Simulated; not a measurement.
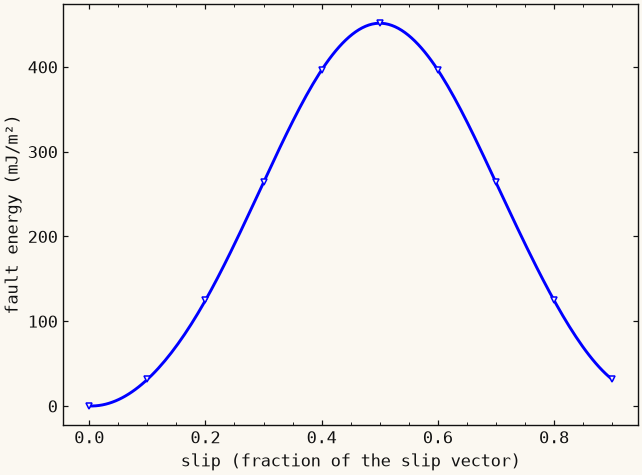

Plotted: fault energy against slip.

Computed with an electronic-structure code: rigid slide of a crystal across a plane by tilting cell vector c, one fault a cell, unrelaxed, by plane-wave density functional theory with PAW datasets, free energies less that of the undisturbed cell; scalar-relativistic. Level: PBE, no spin polarisation.

For which of these solids was it computed?
A. GeSb₄Te₄, P-3m1 (No. 164), 31.8 Å³/atom
B. CaF₂, Fm-3m (No. 225), 13.6 Å³/atom
C. AlN, P6_3mc (No. 186), 10.4 Å³/atom

Answer. A, GeSb₄Te₄: fault energy from 0.0 mJ/m² to 451.5 mJ/m². The others give: CaF₂, fault energy from 0.0 mJ/m² to 6871.9 mJ/m²; AlN, fault energy from 0.0 mJ/m² to 2794.5 mJ/m².

For AlN, limits of the calculation: odd k mesh can miss points on the zone edge; reference crystal is not relaxed.

For CaF₂, limits of the calculation: odd k mesh can miss points on the zone edge; reference crystal is not relaxed.

For GeSb₄Te₄, limits of the calculation: odd k mesh can miss points on the zone edge.

Timing: 24 of the runs behind this (PBE single point; inputs of 8 to 9 atoms) took 0.88 to 51 s of wall time each (median 2.5 s), on 2 threads of AMD EPYC 9R45 (Zen 5). The hosts were shared with other jobs. The program was a development build.
